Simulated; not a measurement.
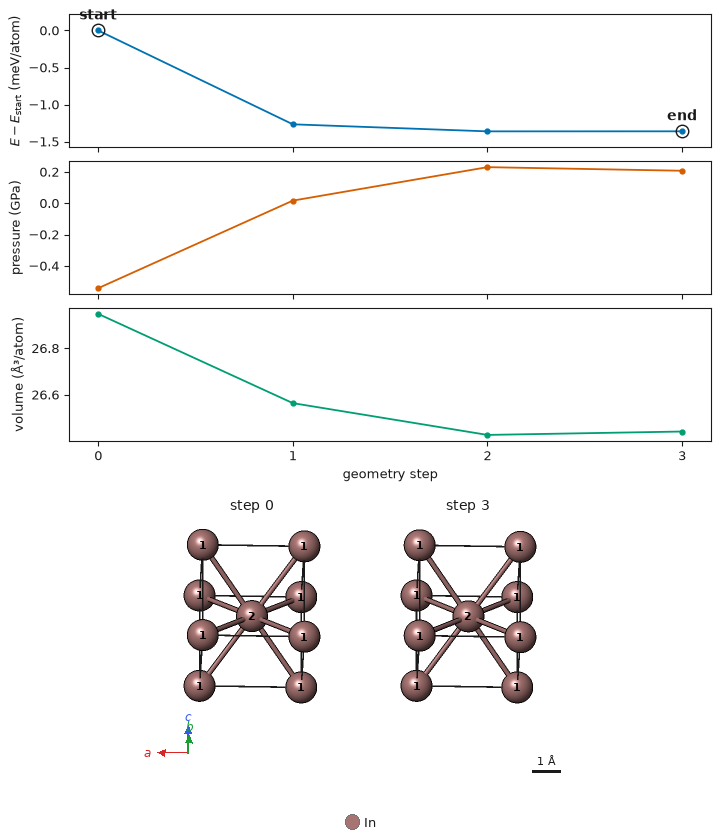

First and last geometry of a relaxation of crystalline In (set up in I4/mmm), with the history of the run. The picture is a ball-and-stick view of the cell of the calculation, seen from a free direction.

Case: uniaxial strain along c of +2.0 %; a, b and atoms relaxed.

All numbers below come from DFT r2SCAN, scalar-relativistic, plane waves, PAW.

Input
```yaml
crystal:
  lattice:
    - [3.7462252276, 0.0, 0.0]
    - [0.0, 3.7462252276, 0.0]
    - [0.0, 0.0, 3.8403514896]
  atoms:
    - { symbol: In, position: [0.0, 0.0, 0.0] }
    - { symbol: In, position: [0.5, 0.5, 0.5] }
basis:
  ecutwfc: 500
kpoints:
  mp_grid: { grid: [14, 14, 14] }
hamiltonian:
  xc: r2scan
scf:
  occupations: { method: gaussian, width: 0.1 }
output:
  forces: true
  stress: true
  eigenvalues: true
relax:
  adjacent_minimum: "off"
  f_tol: 0.008
  max_steps: 40
  cell: { stress_tol: 0.015, fix: [c, angles] }
```

Command:
```bash
dft run input.yaml --threads 1 --pin off --max-ram 1331MiB --backend cpu --events-out ev --progress --plain --runs-dir out
```

**What do the curves and the structures tell?**

The run was cut off at its time limit before it had confirmed the relaxation, so the last structure need not be the relaxed one. No atom moves by more than 0.005 Å relative to the cell. The volume changes by −1.9 %, with a = b 3.746 → 3.711 Å (−0.9 %), c unchanged at 3.840 Å. Among the contacts that change: In1–In2 3.272 → 3.251 Å. The space group stays I4/mmm (No. 139). The energy falls by 1.4 meV per atom in 3 geometry steps. All forces vanish by symmetry, so only the cell relaxes. The pressure goes from −0.54 to 0.21 GPa. Cost: 5.6 min on 1 thread of Arm Neoverse N1, with other jobs on the host, peak memory 0.74 GiB.

```csv
step,"E − E(0), meV/atom","pressure, GPa","volume, Å³/atom"
0,0.00,-0.54,26.948
1,-1.27,0.02,26.564
2,-1.36,0.23,26.427
3,-1.36,0.21,26.441
```
